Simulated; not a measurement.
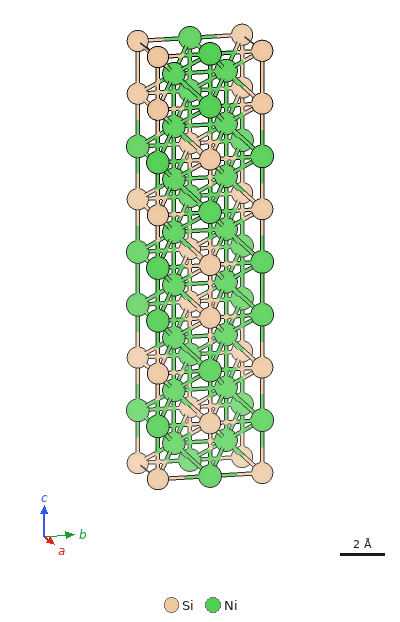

Fig. 1: The starting structure (ball-and-stick view of the cell of the calculation, seen at an oblique angle). An atom can appear more than once, as a periodic image. Near neighbours in the periodic cell (some may lie outside the picture): Si has 11 Ni at 2.48 Å and 1 Si at 2.48 Å; Si has 12 Ni at 2.48 Å; Ni has 8 Ni at 2.48 Å and 4 Si at 2.48 Å; Ni has 9 Ni at 2.48 Å and 3 Si at 2.48 Å.

**Geometry relaxation, with input and output: Ni3Si (part 1 of 3)**

The run: geometry relaxation of Ni3Si (interface cell, 32 atoms in the cell). Method and program: DFT PBE, scalar-relativistic, plane waves, PAW, no spin polarisation.

The structure derives from an entry of the Crystallography Open Database. It belongs to a series of runs on one base structure; here: antiphase boundary on (1 1 0), shift by [0.5, 0.5, 0] of the cube.

### Input
```yaml
crystal:
  lattice:
    - [3.5062675425, 0.0, 0.0]
    - [0.0, 4.9586111119, 0.0]
    - [0.0, 0.0, 19.8344444475]
  atoms:
    - { symbol: Si, position: [0.0, 0.0, 0.0] }
    - { symbol: Si, position: [0.0, 0.5, 0.125] }
    - { symbol: Ni, position: [0.5, 0.25, 0.0625] }
    - { symbol: Ni, position: [0.5, 0.75, 0.1875] }
    - { symbol: Ni, position: [0.5, 0.75, 0.0625] }
    - { symbol: Ni, position: [0.5, 0.25, 0.1875] }
    - { symbol: Ni, position: [0.0, 0.5, 0.0] }
    - { symbol: Ni, position: [0.0, 0.0, 0.125] }
    - { symbol: Si, position: [0.0, 1.0, 0.25] }
    - { symbol: Si, position: [0.0, 0.5, 0.375] }
    - { symbol: Ni, position: [0.5, 0.25, 0.3125] }
    - { symbol: Ni, position: [0.5, 0.75, 0.4375] }
    - { symbol: Ni, position: [0.5, 0.75, 0.3125] }
    - { symbol: Ni, position: [0.5, 0.25, 0.4375] }
    - { symbol: Ni, position: [0.0, 0.5, 0.25] }
    - { symbol: Ni, position: [0.0, 0.0, 0.375] }
    - { symbol: Ni, position: [0.0, 1.0, 0.5] }
    - { symbol: Ni, position: [0.0, 0.5, 0.625] }
    - { symbol: Ni, position: [0.5, 0.25, 0.5625] }
    - { symbol: Ni, position: [0.5, 0.75, 0.6875] }
    - { symbol: Ni, position: [0.5, 0.75, 0.5625] }
    - { symbol: Ni, position: [0.5, 0.25, 0.6875] }
    - { symbol: Si, position: [0.0, 0.5, 0.5] }
    - { symbol: Si, position: [0.0, 0.0, 0.625] }
    - { symbol: Ni, position: [0.0, 0.0, 0.75] }
    - { symbol: Ni, position: [0.0, 0.5, 0.875] }
    - { symbol: Ni, position: [0.5, 0.25, 0.8125] }
    - { symbol: Ni, position: [0.5, 0.75, 0.9375] }
    - { symbol: Ni, position: [0.5, 0.75, 0.8125] }
    - { symbol: Ni, position: [0.5, 0.25, 0.9375] }
    - { symbol: Si, position: [0.0, 0.5, 0.75] }
    - { symbol: Si, position: [0.0, 0.0, 0.875] }
basis:
  ecutwfc: 420
kpoints:
  mp_grid: { grid: [10, 8, 2] }
hamiltonian:
  xc: pbe
scf:
  occupations: { method: gaussian, width: 0.1 }
output:
  forces: true
  stress: true
  eigenvalues: true
  populations: true
  write_density: true
  write_potential: true
  elf: true
  volumetric_format: npy
relax:
  adjacent_minimum: "off"
  f_tol: 0.02
  max_steps: 45
  cell: { fix: [a, b, alpha, beta, gamma], stress_tol: 0.1 }
```

Run as:
```bash
dft run input.yaml --threads 4 --pin off --max-ram 11264MiB --backend cpu --events-out ev --progress --plain --runs-dir out
```

### What the program printed
```
Engine: dft, x86_64-unknown-linux-gnu
Pseudopotentials: kind: paw
Pseudopotential: Si, paw, valence charge 4, recommended cutoff 420 eV (normal), Si.paw
Pseudopotential: Ni, paw, valence charge 18, recommended cutoff 420 eV (normal), Ni.paw
Functional definition: PBE
  parameter kappa = 0.804
  parameter beta = 0.06672455060314922
  exchange = pbe_x(kappa = kappa, mu = beta*pi^2/3)
  correlation = pbe_c(beta = beta)
Crystal: 32 atoms, lattice volume = 344.846 Å³
Basis set: ecut = 420 eV, 6741 PW (Γ), exchange–correlation on 48×72×270 points (8 copies of the dense FFT grid, shifted against one another)
Bands: 279, of which v1, the nominal top of the filled ones, is band 232 counted from 1 (231 counted from 0)
Symmetry: 16 space group operations
Space group: Cmmm (ITA 65), of the structure as read, at distance tolerance 7.0e-5 Å
k-points: 60 of 160
Non-local potential: Si, projectors of the file, l = 0: 2, l = 1: 2, l = 2: 2
Non-local potential: Ni, projectors of the file, l = 0: 3, l = 1: 2, l = 2: 3, l = 3: 1
PAW form: soft (Blöchl's): semilocal exchange-correlation on the pseudo side does not see the compensation charge
PAW one-centre angular grid: Si, 110 points (default); XC on 64 Gauss nodes
PAW one-centre angular grid: Ni, 590 points (default); XC on 64 Gauss nodes
Initial density: superposition of atomic densities (neutral atoms: chi_scale 0, normalization atom), corrected by the library's trained network
Initial wavefunctions: pseudopotential atomic-orbital guess
Functional: x = pbe(κ = 0.804, μ = 0.2195149727645171), c = pbe(β = 0.06672455060314922)
SCF iter   1: F=—  HF=-145252.819081 eV  |F-HF|=—  |Δ(HF+E_count)|=         —  Δρ=8.25e-3  dr2=2.16e-1  ethr=1.77e-3  ⟨swp⟩=5.1  Hψ=57309  notcnv=0  defer=200
preconditioner: auto → Kerker (q_TF=auto, 2.867 Å⁻¹)  [metal: Δε(μ)=0.004 eV  Ē_g=7.200 eV  σ=0.100 eV  W_gap=0.02  n_scr=144 (ndim 8)  ℏωp=33.0 eV  f_vac=0.000  D(μ)=24.30/eV (n_scr^D=244)]
SCF iter   2: F=—  HF=-145252.802810 eV  |F-HF|=—  |Δ(HF+E_count)|=   1.63e-2  Δρ=3.50e-3  dr2=5.57e-2  ethr=4.66e-5  ⟨swp⟩=2.0  Hψ=20693  notcnv=0  defer=512
SCF iter   3: F=—  HF=-145252.798061 eV  |F-HF|=—  |Δ(HF+E_count)|=   4.75e-3  Δρ=9.04e-4  dr2=8.04e-3  ethr=1.20e-5  ⟨swp⟩=1.3  Hψ=14623  notcnv=0  defer=512
SCF iter   4: F=—  HF=-145252.797340 eV  |F-HF|=—  |Δ(HF+E_count)|=   7.20e-4  Δρ=2.86e-4  dr2=5.61e-4  ethr=1.73e-6  ⟨swp⟩=2.1  Hψ=20561  notcnv=0  defer=512
SCF iter   5: F=—  HF=-145252.797221 eV  |F-HF|=—  |Δ(HF+E_count)|=   1.20e-4  Δρ=1.70e-4  dr2=1.17e-4  ethr=1.21e-7  ⟨swp⟩=2.0  Hψ=27060  notcnv=0  defer=512
SCF iter   6: F=—  HF=-145252.797180 eV  |F-HF|=—  |Δ(HF+E_count)|=   4.05e-5  Δρ=6.93e-5  dr2=3.60e-5  ethr=2.51e-8  ⟨swp⟩=2.0  Hψ=23532  notcnv=0  defer=512
SCF iter   7: F=—  HF=-145252.797364 eV  |F-HF|=—  |Δ(HF+E_count)|=   1.84e-4  Δρ=2.14e-5  dr2=5.33e-6  ethr=7.75e-9  ⟨swp⟩=1.1  Hψ=14874  notcnv=0  defer=515
SCF iter   8: F=—  HF=-145252.797363 eV  |F-HF|=—  |Δ(HF+E_count)|=   2.91e-7  Δρ=9.45e-6  dr2=7.85e-7  ethr=1.15e-9  ⟨swp⟩=1.9  Hψ=21044  notcnv=0  defer=515
SCF iter   9: F=-145252.797363 eV  HF=-145252.797363 eV  |F-HF|=4.35e-8  |Δ(HF+E_count)|=   3.72e-8  Δρ=1.83e-6  dr2=4.68e-8  ethr=2.16e-11  ⟨swp⟩=12.1  Hψ=120121  notcnv=0
SCF 1 converged in 9 iterations: F = -145252.797363 eV  dr2 = 4.68e-8
  greatest PAW one-centre occupation: 1.001 electrons in one spin orbital (limit 2), on the Ni atom at site 25 (counted from 0), in its partial waves of l = 1
relax step   1: F+E_penalty+E_count = -145252.79736319 eV  Δ(F+E_penalty+E_count) = +0.000e0 eV  max|allowed force component| = 8.774e-1 eV/Å  Δτ_max = 0.0000 Å  P = +0.777 GPa  Ω = 344.846 Å³  fix = [a, b, alpha, beta, gamma]  reactions: a -0.196, b +0.371 GPa  (9 SCF iters, dr2 threshold 1.00e-7 eV, accepted)
Crystal: 32 atoms, lattice volume = 345.768 Å³
Initial density: handed on by an earlier stage of this run
Initial wavefunctions: those handed on with the density
iter 1 solved again at ethr=7.48e-6 eV; its pass at ethr=3.10e-3 eV (dr2=3.47e-2 eV) is discarded
SCF iter   1: F=—  HF=-145252.914934 eV  |F-HF|=—  |Δ(HF+E_count)|=         —  Δρ=2.08e-3  dr2=3.26e-2  ethr=7.48e-6  ⟨swp⟩=2.3  Hψ=68121  notcnv=0
preconditioner: auto → Kerker (q_TF=auto, 2.865 Å⁻¹)  [metal: Δε(μ)=0.000 eV  Ē_g=7.172 eV  σ=0.100 eV  W_gap=0.00  n_scr=144 (ndim 8)  ℏωp=32.9 eV  f_vac=0.000  D(μ)=25.35/eV (n_scr^D=278)]
SCF iter   2: F=—  HF=-145252.912793 eV  |F-HF|=—  |Δ(HF+E_count)|=   2.14e-3  Δρ=1.12e-3  dr2=1.62e-2  ethr=7.03e-6  ⟨swp⟩=1.0  Hψ=16740  notcnv=0
SCF iter   3: F=—  HF=-145252.911100 eV  |F-HF|=—  |Δ(HF+E_count)|=   1.69e-3  Δρ=3.10e-4  dr2=1.63e-3  ethr=3.49e-6  ⟨swp⟩=1.6  Hψ=16963  notcnv=0
SCF iter   4: F=—  HF=-145252.911177 eV  |F-HF|=—  |Δ(HF+E_count)|=   7.71e-5  Δρ=2.09e-4  dr2=2.25e-4  ethr=3.51e-7  ⟨swp⟩=2.0  Hψ=21736  notcnv=0
SCF iter   5: F=—  HF=-145252.911161 eV  |F-HF|=—  |Δ(HF+E_count)|=   1.61e-5  Δρ=5.21e-5  dr2=1.71e-5  ethr=4.86e-8  ⟨swp⟩=1.8  Hψ=22185  notcnv=0
SCF iter   6: F=—  HF=-145252.911161 eV  |F-HF|=—  |Δ(HF+E_count)|=   8.13e-7  Δρ=2.95e-5  dr2=3.98e-6  ethr=6.90e-10  ⟨swp⟩=11.8  Hψ=151553  notcnv=0
SCF iter   7: F=-145252.911159 eV  HF=-145252.911160 eV  |F-HF|=9.18e-7  |Δ(HF+E_count)|=   3.36e-7  Δρ=1.16e-5  dr2=9.43e-7  ethr=6.90e-10  ⟨swp⟩=9.3  Hψ=125006  notcnv=0
SCF 2 converged in 7 iterations: F = -145252.911159 eV  dr2 = 9.43e-7
  Residual-converged pass: ⟨swp⟩=1.0  Hψ=16985  notcnv=0  max |occ|·‖R‖ = 7.1e-9 eV (tolerance 1.0e-8 eV)  dr2=9.43e-7  dr2_onsite=9.75e-8  max |Δocc| = 5.1e-11
relax step   2: F+E_penalty+E_count = -145252.91115925 eV  Δ(F+E_penalty+E_count) = -1.138e-1 eV  max|allowed force component| = 5.264e-1 eV/Å  Δτ_max = 0.0277 Å  P = +0.183 GPa  Ω = 345.768 Å³  energy of the carried Pulay correction = -3.024e-4 eV  fix = [a, b, alpha, beta, gamma]  reactions: a -0.571, b +0.203 GPa  (7 SCF iters, dr2 threshold 3.20e-6 eV, accepted)
Crystal: 32 atoms, lattice volume = 346.364 Å³
Basis set: ecut = 420 eV, 6757 PW (Γ), exchange–correlation on 48×72×270 points (8 copies of the dense FFT grid, shifted against one another)
iter 1 solved again at ethr=9.56e-6 eV; its pass at ethr=3.10e-3 eV (dr2=4.43e-2 eV) is discarded
SCF iter   1: F=—  HF=-145252.986089 eV  |F-HF|=—  |Δ(HF+E_count)|=         —  Δρ=2.70e-3  dr2=4.16e-2  ethr=9.56e-6  ⟨swp⟩=2.6  Hψ=65242  notcnv=0
preconditioner: auto → Kerker (q_TF=auto, 2.865 Å⁻¹)  [metal: Δε(μ)=0.006 eV  Ē_g=7.173 eV  σ=0.100 eV  W_gap=0.03  n_scr=144 (ndim 8)  ℏωp=32.9 eV  f_vac=0.000  D(μ)=24.72/eV (n_scr^D=258)]
SCF iter   2: F=—  HF=-145252.981610 eV  |F-HF|=—  |Δ(HF+E_count)|=   4.48e-3  Δρ=1.45e-3  dr2=2.06e-2  ethr=8.97e-6  ⟨swp⟩=1.0  Hψ=16740  notcnv=0
SCF iter   3: F=—  HF=-145252.978165 eV  |F-HF|=—  |Δ(HF+E_count)|=   3.44e-3  Δρ=3.76e-4  dr2=2.05e-3  ethr=4.44e-6  ⟨swp⟩=2.1  Hψ=22341  notcnv=0
SCF iter   4: F=—  HF=-145252.978039 eV  |F-HF|=—  |Δ(HF+E_count)|=   1.26e-4  Δρ=2.94e-4  dr2=4.55e-4  ethr=4.42e-7  ⟨swp⟩=2.0  Hψ=25404  notcnv=0
SCF iter   5: F=—  HF=-145252.978015 eV  |F-HF|=—  |Δ(HF+E_count)|=   2.43e-5  Δρ=6.26e-5  dr2=2.15e-5  ethr=9.80e-8  ⟨swp⟩=1.0  Hψ=16740  notcnv=0
SCF iter   6: F=—  HF=-145252.978014 eV  |F-HF|=—  |Δ(HF+E_count)|=   8.50e-7  Δρ=3.87e-5  dr2=5.63e-6  ethr=4.64e-9  ⟨swp⟩=2.0  Hψ=25122  notcnv=0
SCF iter   7: F=-145252.978012 eV  HF=-145252.978013 eV  |F-HF|=1.89e-6  |Δ(HF+E_count)|=   6.95e-7  Δρ=1.53e-5  dr2=1.93e-6  ethr=6.90e-10  ⟨swp⟩=11.1  Hψ=147954  notcnv=0
SCF 3 converged in 7 iterations: F = -145252.978012 eV  dr2 = 1.93e-6
relax step   3: F+E_penalty+E_count = -145252.97801158 eV  Δ(F+E_penalty+E_count) = -6.685e-2 eV  max|allowed force component| = 9.425e-2 eV/Å  Δτ_max = 0.0401 Å  P = -0.083 GPa  Ω = 346.364 Å³  energy of the carried Pulay correction = -4.976e-4 eV  fix = [a, b, alpha, beta, gamma]  reactions: a -0.675, b +0.241 GPa  (7 SCF iters, dr2 threshold 3.20e-6 eV, accepted)
Crystal: 32 atoms, lattice volume = 346.593 Å³
Basis set: ecut = 420 eV, 6773 PW (Γ), exchange–correlation on 48×72×270 points (8 copies of the dense FFT grid, shifted against one another)
iter 1 solved again at ethr=4.84e-7 eV; its pass at ethr=3.10e-3 eV (dr2=2.24e-3 eV) is discarded
SCF iter   1: F=—  HF=-145252.980834 eV  |F-HF|=—  |Δ(HF+E_count)|=         —  Δρ=6.89e-4  dr2=2.16e-3  ethr=4.84e-7  ⟨swp⟩=2.1  Hψ=63975  notcnv=0
preconditioner: auto → Kerker (q_TF=auto, 2.864 Å⁻¹)  [metal: Δε(μ)=0.005 eV  Ē_g=7.171 eV  σ=0.100 eV  W_gap=0.03  n_scr=144 (ndim 8)  ℏωp=32.9 eV  f_vac=0.000  D(μ)=24.88/eV (n_scr^D=262)]
SCF iter   2: F=—  HF=-145252.980532 eV  |F-HF|=—  |Δ(HF+E_count)|=   3.02e-4  Δρ=3.62e-4  dr2=1.09e-3  ethr=4.66e-7  ⟨swp⟩=1.0  Hψ=16740  notcnv=0
SCF iter   3: F=—  HF=-145252.980296 eV  |F-HF|=—  |Δ(HF+E_count)|=   2.36e-4  Δρ=1.05e-4  dr2=1.45e-4  ethr=2.36e-7  ⟨swp⟩=2.0  Hψ=20359  notcnv=0
SCF iter   4: F=—  HF=-145252.980433 eV  |F-HF|=—  |Δ(HF+E_count)|=   1.37e-4  Δρ=8.83e-5  dr2=3.61e-5  ethr=3.12e-8  ⟨swp⟩=2.0  Hψ=24516  notcnv=0
SCF iter   5: F=—  HF=-145252.980431 eV  |F-HF|=—  |Δ(HF+E_count)|=   2.34e-6  Δρ=1.76e-5  dr2=2.35e-6  ethr=7.77e-9  ⟨swp⟩=1.0  Hψ=16743  notcnv=0
SCF iter   6: F=-145252.980430 eV  HF=-145252.980431 eV  |F-HF|=3.56e-7  |Δ(HF+E_count)|=   9.17e-8  Δρ=9.90e-6  dr2=3.58e-7  ethr=1.20e-10  ⟨swp⟩=10.7  Hψ=128324  notcnv=0
SCF 4 converged in 6 iterations: F = -145252.980430 eV  dr2 = 3.58e-7
relax step   4: F+E_penalty+E_count = -145252.98043020 eV  Δ(F+E_penalty+E_count) = -2.419e-3 eV  max|allowed force component| = 5.783e-3 eV/Å  Δτ_max = 0.0091 Å  P = -0.182 GPa  Ω = 346.593 Å³  energy of the carried Pulay correction = -5.725e-4 eV  fix = [a, b, alpha, beta, gamma]  reactions: a -0.699, b +0.188 GPa  (6 SCF iters, dr2 threshold 5.55e-7 eV, accepted)
Initial wavefunctions: pseudopotential atomic-orbital guess (no wavefunctions were taken with the density)
iter 1 solved again at ethr=2.11e-7 eV; its pass at ethr=3.10e-3 eV (dr2=9.77e-4 eV) is discarded
SCF iter   1: F=—  HF=-145252.980591 eV  |F-HF|=—  |Δ(HF+E_count)|=         —  Δρ=1.72e-4  dr2=2.47e-6  ethr=2.11e-7  ⟨swp⟩=3.0  Hψ=102232  notcnv=0
preconditioner: auto → Kerker (q_TF=auto, 2.864 Å⁻¹)  [metal: Δε(μ)=0.002 eV  Ē_g=7.169 eV  σ=0.100 eV  W_gap=0.01  n_scr=144 (ndim 8)  ℏωp=32.9 eV  f_vac=0.000  D(μ)=24.93/eV (n_scr^D=262)]
SCF iter   2: F=—  HF=-145252.980910 eV  |F-HF|=—  |Δ(HF+E_count)|=   3.20e-4  Δρ=8.77e-5  dr2=7.56e-7  ethr=5.32e-10  ⟨swp⟩=2.0  Hψ=29345  notcnv=0
SCF iter   3: F=—  HF=-145252.980960 eV  |F-HF|=—  |Δ(HF+E_count)|=   4.98e-5  Δρ=6.64e-6  dr2=5.29e-8  ethr=1.63e-10  ⟨swp⟩=1.0  Hψ=16740  notcnv=0
SCF iter   4: F=—  HF=-145252.980960 eV  |F-HF|=—  |Δ(HF+E_count)|=   2.25e-7  Δρ=8.84e-7  dr2=1.94e-8  ethr=1.14e-11  ⟨swp⟩=2.3  Hψ=23853  notcnv=0
SCF iter   5: F=—  HF=-145252.980960 eV  |F-HF|=—  |Δ(HF+E_count)|=  3.49e-10  Δρ=4.75e-7  dr2=1.39e-9  ethr=4.18e-12  ⟨swp⟩=1.0  Hψ=16740  notcnv=0
SCF iter   6: F=-145252.980960 eV  HF=-145252.980960 eV  |F-HF|=2.91e-11  |Δ(HF+E_count)|=  1.16e-10  Δρ=2.15e-7  dr2=1.76e-10  ethr=1.00e-12  ⟨swp⟩=6.3  Hψ=82916  notcnv=0
SCF 5 converged in 6 iterations: F = -145252.980960 eV  dr2 = 1.76e-10
relax step   5: F+E_penalty+E_count = -145252.98096038 eV  Δ(F+E_penalty+E_count) = -5.302e-4 eV  max|allowed force component| = 5.756e-3 eV/Å  Δτ_max = 0.0000 Å  P = -0.183 GPa  Ω = 346.593 Å³  fix = [a, b, alpha, beta, gamma]  reactions: a -0.700, b +0.188 GPa  stress off target by 3.77e-2 GPa on what of the cell is left free  SCF on the basis re-selected at this cell (its energy is not comparable with the rows above)  (6 SCF iters)
```

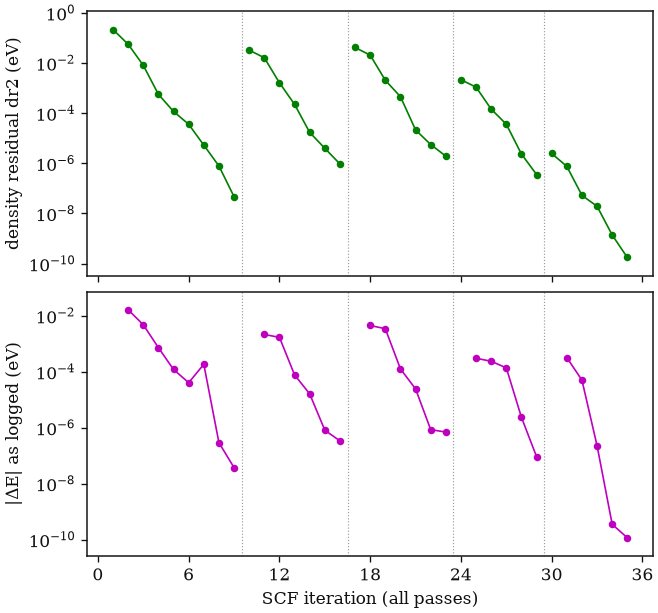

Fig. 2: Convergence of the self-consistent field: density residual dr2 and size of the energy change against the SCF iteration. The dotted lines part the SCF passes of the relaxation: geometry steps, rejected trials and re-solves on a re-selected basis. The 5 passes take 6 to 9 iterations each, 35 in all.

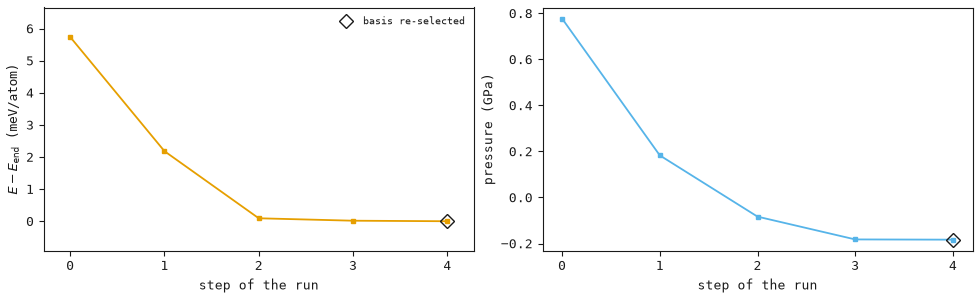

Fig. 3: Progress of the relaxation, step by step (the first geometry is step 0 here and step 1 in the log).

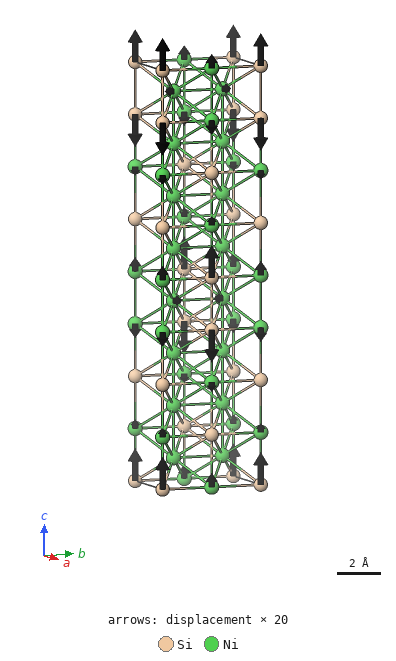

Fig. 4: The starting structure with the displacements (without the part carried along by the change of the cell) as black arrows, magnified 20 times (ball-and-stick view of the cell of the calculation, seen slightly off an axis). The largest moves relative to the cell, 0.077 Å, are those of Si1, Si10, Si23 and Si32. Largest moves by element: Si 0.077 Å, Ni 0.034 Å. The drawn cell changes as follows: a stays at 3.506 Å, b stays at 4.959 Å, c 19.834 → 19.935 Å (+0.5 %); the volume changes by +0.5 %. Distances before and after: Si10–Si23 2.479 → 2.647 Å, Ni16–Ni17 2.479 → 2.559 Å, Ni12–Ni14 2.479 → 2.435 Å, Ni18–Si23 2.479 → 2.436 Å. Over 3 geometry steps the energy falls by 5.7 meV per atom. Largest force component: 0.88 eV/Å at the start, 0.0058 eV/Å at the end. Pressure: 0.78 GPa at the start and −0.18 GPa at the end. A last SCF at the same geometry on a re-selected plane-wave basis shifts the energy by next to nothing (0.0 meV per atom). (Atoms are counted from 1 in the order of the input.)

```
basis re-selected at this cell: Δ(F+E_penalty+E_count) = -5.302e-4 eV, ΔP = -0.001 GPa vs the last step (what re-selecting the basis moved, of the pressure what is left beyond the Pulay correction that the steps carried, after the strain that the cell walked since its last selection, with what the two solves' SCF thresholds leave and, on support functions, any second-order correction that the steps lacked; it is no measure of the basis error at this ecutwfc). This SCF's stress stands 3.77e-2 GPa from its target on what of the cell is left free (relax.cell.stress_tol is 1.00e-1 GPa) and its largest allowed force component is 5.76e-3 eV/Å (relax.f_tol is 2.00e-2 eV/Å): within both
SCF converged after 6 iterations
Free energy (F): -145252.980960 eV
Harris-Foulkes:  -145252.980960 eV  (|F-HF|=2.91e-11)
Internal energy: -145252.856304 eV  (E = F + TS)
E sigma→0 (E₀):  -145252.918632 eV
Entropy (-TS):   -0.124657 eV (-3.896 meV/atom)
Fermi energy:    17.449255 eV
--- Per-component energies (eV) ---
  E_band       = -6793.735011
  E_kinetic    = 7166.156079
  E_local      = -93669.645101  (includes V_loc(G=0)·N_el)
  E_nonlocal   = 15461.866272
  E_hartree    = 39975.659207
  E_xc         = -2503.309549
  E_vxc        = -3035.211373  (∫ρ·V_xc dr)
  E_paw        = -43236.593304  (= ΣΔE_a)
  E_vpaw       = -12668.229746  (= ΣTr[D̂ρ^β])
  E_aug_tail   = 0.012513  (compensation charges beyond the density's cutoff)
  E_ewald      = -68447.002422
  E_smearing   = -0.124657  (= −TS)
  E_closure    = -0.000000  (closes the sum)
  Σ components = -145252.980960   (vs F -145252.980960, Δ=0.00e0)
```

Time and hardware: the PBE cell relaxation behind this (32 atoms in its input) took 6.4 min (wall time) on 4 threads of Intel Xeon 6975P-C (Granite Rapids), with a peak memory of 5 GiB. The host was shared, and the program was a development build.
